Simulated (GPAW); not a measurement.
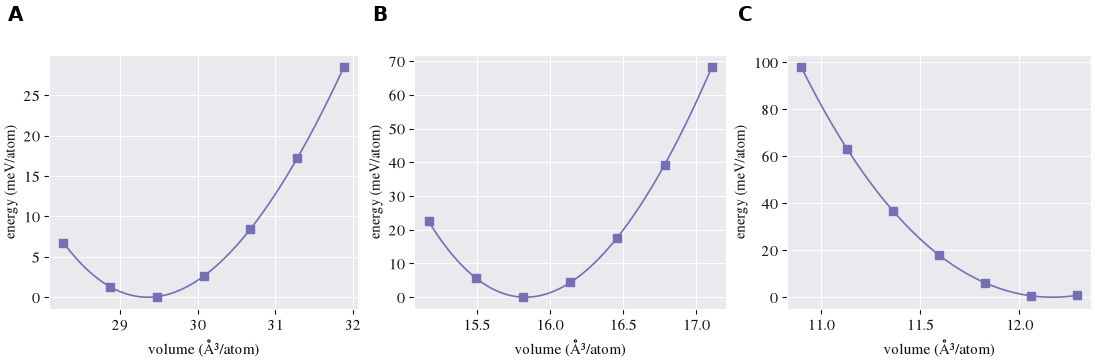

Each panel shows the energy against volume for one of these solids: HgTe, Cmcm (No. 63); NbRu, Pm-3m (No. 221); Ti₂O, P-3m1 (No. 164).

How it was computed, with GPAW 26.7.0: PAW DFT in plane waves, on a grid or in atomic orbitals, no spin polarisation; energies at scaled volumes of the given cell, shape and fractions fixed, counted from the fit's minimum, third-order Birch-Murnaghan fit. Level: r2SCAN.

Question: Which panel belongs to which solid?

Answer: A is HgTe (energy from 0.07 meV/atom to 28.52 meV/atom, V0 29.36 Å³/atom, B0 49.9 GPa); B is NbRu (energy from 0.00 meV/atom to 68.32 meV/atom, V0 15.83 Å³/atom, B0 243 GPa); C is Ti₂O (energy from 0.57 meV/atom to 98.06 meV/atom, V0 12.17 Å³/atom, B0 197 GPa).

For HgTe, limits of the calculation: the fit and the printed pressures may not fully agree, or the minimum may lie near the end of the range; spin-orbit coupling left out, heavy elements; the atomic fractions, and in a volume scan the shape, are frozen while scaling, which makes layered, chain and framework solids too stiff.

For NbRu, limits of the calculation: the fit and the printed pressures may not fully agree, or the minimum may lie near the end of the range.

For Ti₂O, limits of the calculation: the fit and the printed pressures may not fully agree, or the minimum may lie near the end of the range; the atomic fractions, and in a volume scan the shape, are frozen while scaling, which makes layered, chain and framework solids too stiff.

Time and hardware: 3 timed runs behind this (r2SCAN equation of state; inputs of 2 to 4 atoms) needed 2.2 to 10 min of wall time each, on 1 to 4 threads or MPI ranks of Arm Neoverse V1 or Arm Neoverse V2. The hosts were shared with other jobs.
